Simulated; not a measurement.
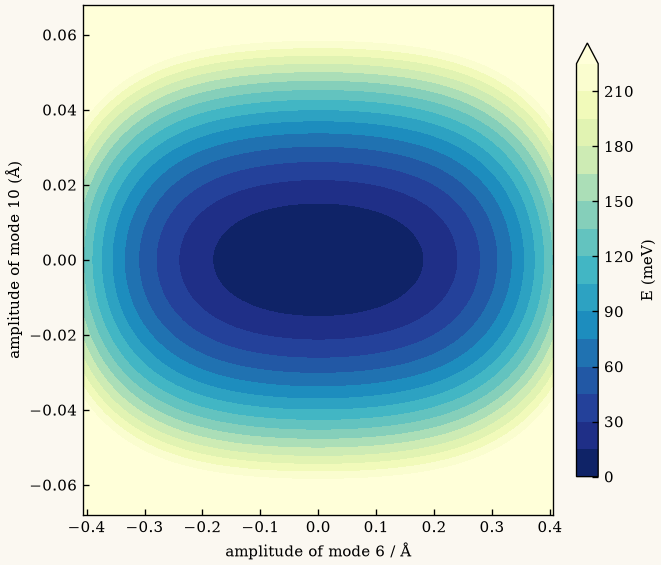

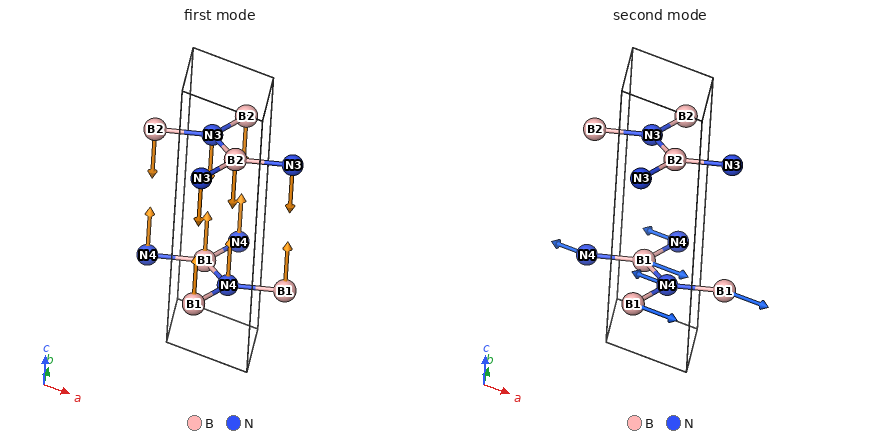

Energy landscape of BN (P6_3/mmc, No. 194; 4 atoms in the cell). The energy is mapped over two normal modes frozen in (zone-centre modes of the 4-atom cell of this scan). First axis: amplitude of mode 6 (64 cm⁻¹), largest displacement. Second axis: amplitude of mode 10 (1362 cm⁻¹), largest displacement. Nothing is relaxed (the cell and all other modes fixed). The scan uses an 11 × 11 grid; 36 points were computed and 85 follow by symmetry. Points are written as (first, second). All energies are given in meV per cell relative to the lowest grid point. All numbers below come from DFT PBEsol, scalar-relativistic, plane waves, PAW. Settings: cutoff 520 eV, k-mesh 12×12×4 in the order of the run's cell vectors, gaussian smearing 0.05 eV, no spin polarisation.

In the figure: filled contours, one colour for all values above the top of the scale. Between grid points the surface is interpolated. The second picture is the structure at the lowest point

Question: What does the map say about the system?

Answer: The lowest grid point is at (0.000 Å, 0.000 Å). It is the only kind of minimum in the scanned range. The highest grid point, (−0.406 Å, −0.068 Å), lies 439 meV above the lowest. The gap on the k-mesh is 4.3 eV at the lowest point and runs from 3.8 to 4.3 eV over the map.

The whole map (36 points run) took 3.5 min on 1 thread of AMD EPYC 9R45 96-Core Processor (Zen 5), on a shared host.

PAW datasets: the set soft_1.
